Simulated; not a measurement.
Consider HfN.

Input

```
crystal:
  lattice:
    bravais: fcc
    a: 4.909644
  space_group: 216
  atoms:
    - { symbol: Hf, position: [0.0, 0.0, 0.0] }
    - { symbol: "N", position: [0.25, 0.25, 0.25] }
  reduce_to_primitive: true
basis:
  ecutwfc: 462.593566181796
kpoints:
  mp_grid:
    grid: [11, 11, 11]
hamiltonian:
  xc: pbesol
scf:
  occupations:
    method: cold
    width: 0.05
relax:
  cell:
    stress_tol: 0.01
    fix: [c, angles]
output:
  write_density: true
  write_potential: true
  volumetric_format: [xsf, npy]
```

Launched as:

```sh
python vcrelax.py
```

Below, planes, directions and counts refer to the conventional cell (a = 3.43 Å, b = 3.43 Å, c = 4.91 Å, α = 90.00°, β = 90.00°, γ = 90.00°).

The fields are those of the relaxed geometry.

Space group I-4m2 (the symbol depends on the tolerance); a cell that goes back to a database of computed crystals (as listed there, or changed since), not necessarily the ambient phase; computed without spin polarisation.

Computed with DFT PBEsol, plane waves, PAW.

> Predict the valence pseudo-density between the atoms.

Hf–N (2.11 Å): the density is about 0.77 e/Å³ at the midpoint.

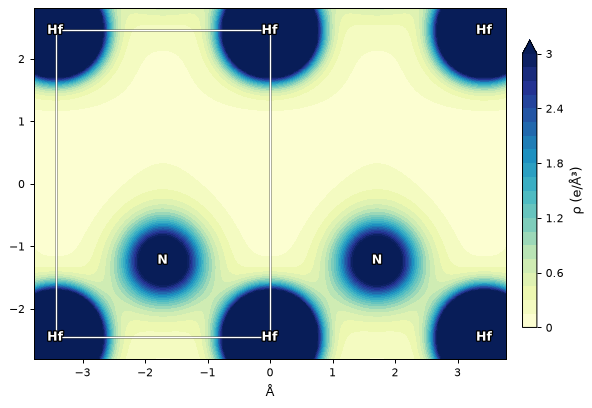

Computed valence pseudo-density on the (010) plane of the conventional cell. 

Core electrons are frozen (PAW), and the valence fields are smoothed inside the atomic spheres.

Time and hardware: the run behind this (2 atoms in its input) needed 53 s on one thread of Arm Neoverse V2. The host was shared, and the program was a development build.
